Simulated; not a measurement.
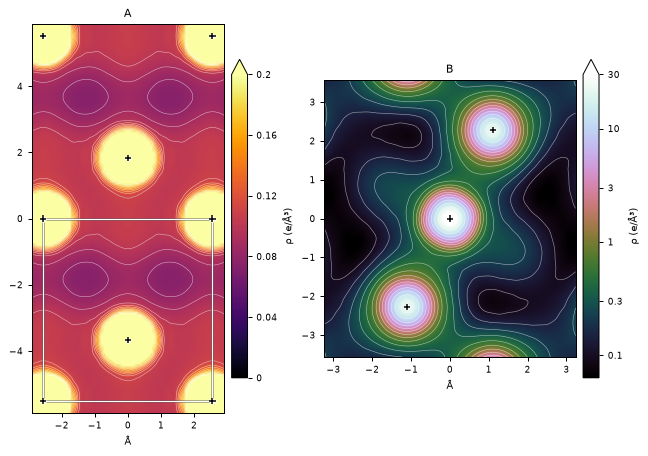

The valence pseudo-density of 2 systems, each on a plane through atoms (crosses mark nuclei in the plane).

Method: DFT PBEsol, scalar-relativistic, plane waves, PAW.

System 1: Mg, the (110) plane of the conventional cell. Space group P6₃/mmc.

```
CELL_PARAMETERS angstrom
3.18719 0.00000 0.00000
-1.59359 2.76019 0.00000
0.00000 0.00000 5.11359
ATOMIC_POSITIONS crystal
Mg 0.33333 0.66667 0.25000
Mg 0.66667 0.33333 0.75000
```

System 2: FeSb2, the (001) plane of the conventional cell. Space group Pnnm; computed without spin polarisation.

```yaml
crystal:
  lattice:
    - [5.77296, 0.00000, 0.00000]
    - [0.00000, 6.42969, 0.00000]
    - [0.00000, 0.00000, 3.11787]
  atoms:
    - { symbol: Fe, position: [0.00000, 0.00000, 0.00000] }
    - { symbol: Fe, position: [0.50000, 0.50000, 0.50000] }
    - { symbol: Sb, position: [0.19086, 0.64653, 0.00000] }
    - { symbol: Sb, position: [0.80914, 0.35347, 0.00000] }
    - { symbol: Sb, position: [0.69086, 0.85347, 0.50000] }
    - { symbol: Sb, position: [0.30914, 0.14653, 0.50000] }
```

**Which map belongs to which system?**

Panel A is system 1, Mg: the plane holds Mg. Mg–Mg (3.15 Å): the density is about 0.1 e/Å³ at the midpoint. Panel B is system 2, FeSb2: the plane holds Fe and Sb. Fe–Sb (2.53 Å): ρ at the midpoint is about 0.46 e/Å³.

Wall times: PBEsol cell relaxation (2 atoms), 22 s on one thread of Arm Neoverse V2; PBEsol single point (6 atoms), 61 s on 2 threads of Intel Xeon 6975P-C (Granite Rapids). Launch command of the longer: `dft run input.yaml --threads 2 --pin off --max-ram 5120MiB --backend cpu --events-out ev --progress --plain --runs-dir out`. The times give a sense of scale, and aren't a controlled comparison. The hosts were shared, and the program was a development build.
